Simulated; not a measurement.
Start from this file.

```cif
data_structure
_symmetry_space_group_name_H-M 'I 4/m m m'
_symmetry_Int_Tables_number 139
_cell_length_a 3.1631
_cell_length_b 3.1631
_cell_length_c 7.8477
_cell_angle_alpha 90.000
_cell_angle_beta 90.000
_cell_angle_gamma 90.000
_cell_volume 78.52
loop_
_atom_site_label
_atom_site_type_symbol
_atom_site_symmetry_multiplicity
_atom_site_Wyckoff_symbol
_atom_site_fract_x
_atom_site_fract_y
_atom_site_fract_z
_atom_site_occupancy
Si1 Si 4 e 0.00000 0.00000 0.33439 1
W1 W 2 a 0.00000 0.00000 0.00000 1
```

What crystal do these data define?

Answer. It has the composition Si₂W. The atoms follow space group I4/mmm (No. 139); the Bravais lattice is body-centred tetragonal. With Z = 2, the cell contains 4 Si, 2 W. The W atoms are each bonded to ten Si at 2.59 to 2.62 Å. Some metal-metal contacts may not be counted. The bonds build a three-dimensional framework.

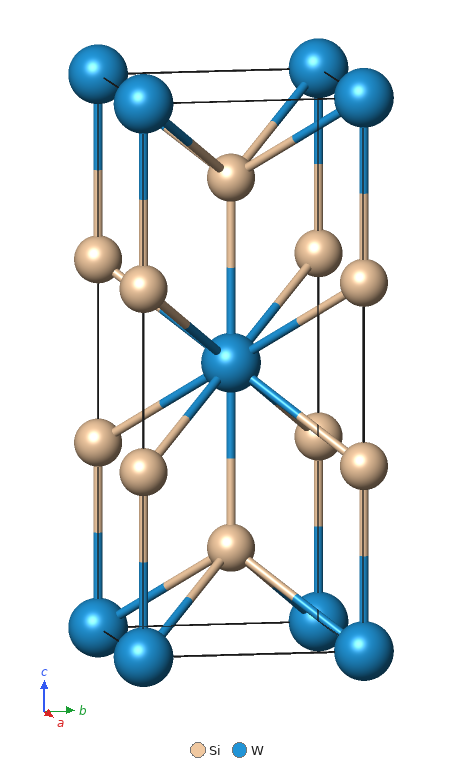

Crystal structure, ball-and-stick style, seen slightly off an axis. The wireframe shows the conventional unit cell. Colours: silicon light orange, tungsten blue.

Source of the structure: a structure based on an entry of the Crystallography Open Database. It was relaxed with the program, DFT r2SCAN, scalar-relativistic, plane waves, PAW under a constraint or pressure on the cell, so some stress remains.

At this level of theory the run's own cell isn't at rest (compressed, at 6 GPa), so its distances can differ from those at equilibrium, the more so the softer the solid.

Timing: the r2SCAN cell relaxation behind this (6 atoms in its input) took 58 s on one thread of Intel Xeon 6975P-C (Granite Rapids), with a peak memory of 0.75 GiB. The command was `dft run input.yaml --threads 1 --pin off --max-ram 2560MiB --backend cpu --events-out ev --progress --plain --runs-dir out`. The host was shared with other jobs. The program was a development build.
